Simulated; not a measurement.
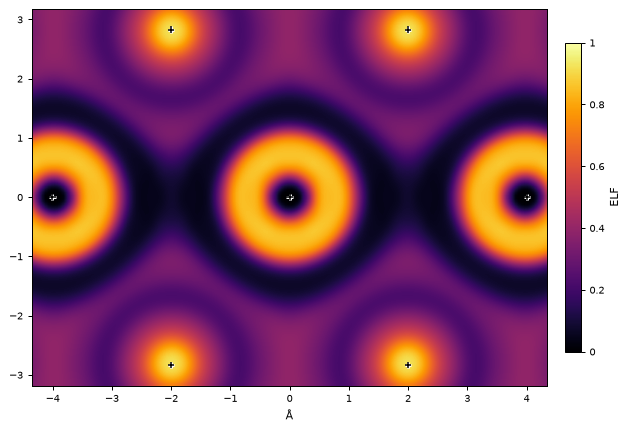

The electron localisation function on a plane through atoms (crosses mark nuclei in the plane).

All numbers below come from DFT, PBE, PAW with the program's default frozen-core files, scalar-relativistic.

Candidates:
A. Cl, a = 3.62 Å, b = 3.62 Å, c = 3.87 Å, α = 90.00°, β = 90.00°, γ = 120.00°. Space group P6₃/mmc.
B. SrCd, a = 4.00 Å, b = 4.00 Å, c = 4.00 Å, α = 90.00°, β = 90.00°, γ = 90.00°. Space group Pm-3m.

> Which candidate gave the map?

Candidate B: SrCd on the (011̄) plane of the conventional cell, which holds Sr and Cd. Sr–Cd (3.47 Å): the ELF is about 0.20 at the midpoint: no shared electron pair shows on this line.

Of two timed runs behind this (inputs of 2 atoms), the shorter needed 14 s of wall time and the longer 15 s, on one thread (processor not recorded). The program was a development build.
